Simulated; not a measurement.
System: FeSi₂, space group P4/mmm (No. 123).

Structure:
```yaml
crystal:
  lattice:
    - [2.68237, 0.00000, 0.00000]
    - [0.00000, 2.68237, 0.00000]
    - [0.00000, 0.00000, 5.10399]
  atoms:
    - { symbol: Fe, position: [0.00000, 0.00000, 0.00000] }
    - { symbol: Si, position: [0.50000, 0.50000, 0.27102] }
    - { symbol: Si, position: [0.50000, 0.50000, 0.72898] }
```

How it was computed, with an electronic-structure code: third-order Birch-Murnaghan fit to density functional energies at scaled volumes of the given relaxed cell, shape and atoms relaxed at each volume (as far as symmetry leaves them free); energies count from the fitted minimum; plane waves with PAW datasets, Γ-centred k mesh. Level: r2SCAN, collinear spin.

| setting | value |
| --- | --- |
| wave cutoff | 500 eV |
| k mesh | 16×16×8 |
| occupations | Gaussian |
| smearing width | 0.1 eV |

What does the calculation give for the energy above the minimum, pressure and largest moment against volume? The volume takes the values 10.772, 11.140, 11.507, 11.874, 12.241, 12.608, 12.976, 13.465 Å³/atom.

A third-order Birch–Murnaghan fit gives V0 = 12.24 Å³/atom, B0 = 192 GPa and B′ = 4.8. The energy above the minimum is 134.9 meV/atom at volume 10.772 Å³/atom and 61.2 meV/atom at 13.465 Å³/atom; the lowest computed point is at volume 12.241 Å³/atom (0.0 meV/atom), and no other minimum shows. The pressure falls from 33.13 GPa at volume 10.772 Å³/atom to −14.68 GPa at 13.465 Å³/atom, and changes sign near 12.24 Å³/atom. The largest moment rises from 0.06 μB at volume 10.772 Å³/atom to 0.29 μB at 13.465 Å³/atom. The solid is metallic at every point.

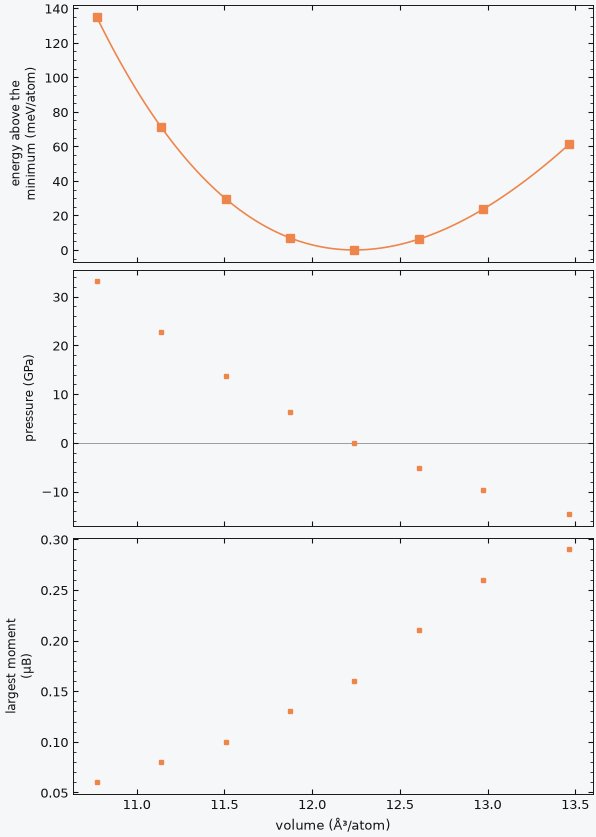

Caveats: state may not be the lowest.

Wall times with 3 atoms in the input, where recorded: r2SCAN fixed-volume relaxation (7 runs), 3.2 to 7.4 min each; r2SCAN cell relaxation, 6.7 min. They ran on one thread of Arm Neoverse V1 or Intel Xeon at 2.5 GHz (Skylake/Cascade Lake). Launch command: `dft run input.yaml --threads 1 --pin off --max-ram 2560MiB --backend cpu --events-out ev --progress --plain --runs-dir out`. Each time covers all that its run computed. The hosts were shared with other jobs. The program was a development build.
